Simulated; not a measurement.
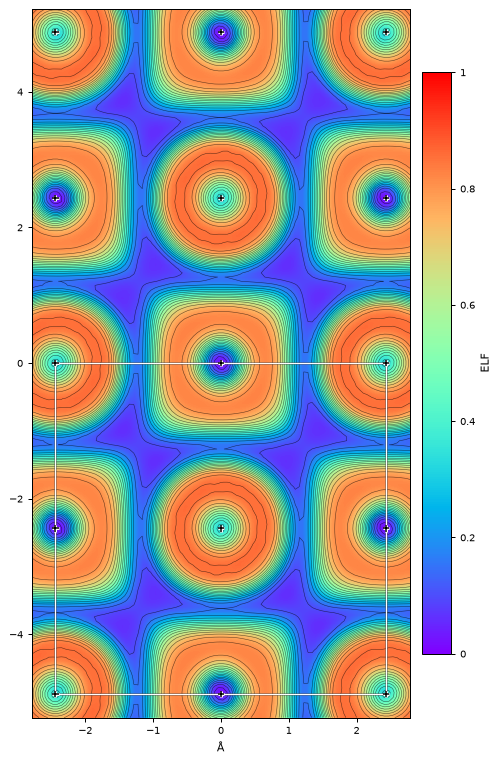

The electron localisation function on a plane through atoms (crosses mark nuclei in the plane).

Theory: DFT, PBE, PAW with the program's default frozen-core files, scalar-relativistic.

Candidates:
A. BaTiO$_{3}$, a = 3.99 Å, b = 3.99 Å, c = 4.04 Å, α = 90.42°, β = 90.08°, γ = 90.11°. Space group P1; changed on purpose from its base cell (equal xy, yz and zx shear strains of +1 %, PAW files); computed pressure about 5 GPa in this cell; computed without spin polarisation.
B. YN, a = 4.88 Å, b = 4.88 Å, c = 4.88 Å, α = 90.00°, β = 90.00°, γ = 90.00°. Space group Fm-3m; computed pressure about 3 GPa in this cell.

**Which system is this?**

Candidate B: YN on the (010) plane of the conventional cell, which holds Y and N. Y–N (2.44 Å): the ELF peaks at about 0.80 in the valence shell of N, 0.7 Å from its nucleus, and drops to about 0.15 between the two atoms: a closed-shell, largely ionic contact.

Time and hardware: of two timed runs behind this (inputs of 2 to 5 atoms), the shorter took 11 s of wall time and the longer 50 s, on 1 to 2 threads of Arm Neoverse V1. The hosts were shared, and the program was a development build.
